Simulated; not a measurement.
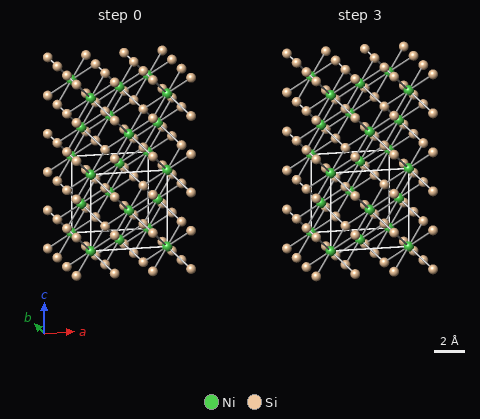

The structure of solid Si$_{2}$Ni (a generated structure, set up in Fm-3m) (coarse preliminary run) before (left) and after (right) a relaxation, at one scale.

Style: ball-and-stick. Shown: the conventional cell (4 times the calculation's cell), repeated 1 × 1 × 2 with one cell outlined, slightly off an axis. Lengths and directions refer to the drawn axes.

Case: Co → Ni on all its sites, cell and atoms relaxed.

All numbers below come from DFT PBE, scalar-relativistic, plane waves, PAW. (plane-wave cutoff 420 eV; k-point mesh 6 × 6 × 6; occupations gaussian; smearing width 0.1 eV; no spin polarisation; cell and atoms relaxed; force threshold 0.05 eV/Å; at most 60 steps)

> What changed between the two?

No atom moves by more than 0.005 Å relative to the cell. The drawn cell changes as follows: a = b = c 5.340 → 5.444 Å (+2.0 %); the volume changes by +6.0 %. Some distances before and after: Ni–Si 2.312 → 2.358 Å. The space group stays Fm-3m (No. 225). After 2 accepted moves (3 points after the start) the energy has fallen by 25.0 meV per atom. All forces vanish by symmetry, so only the cell relaxes. Pressure: 10.58 GPa at the start and 0.47 GPa at the end. The SCF was repeated once at an unchanged geometry on a basis and grid sized afresh for the cell, which shifted the energy by 0.3 meV per atom at most. The run took 4 s on 1 thread of Arm Neoverse V2, on a shared host, peak memory 0.29 GiB.
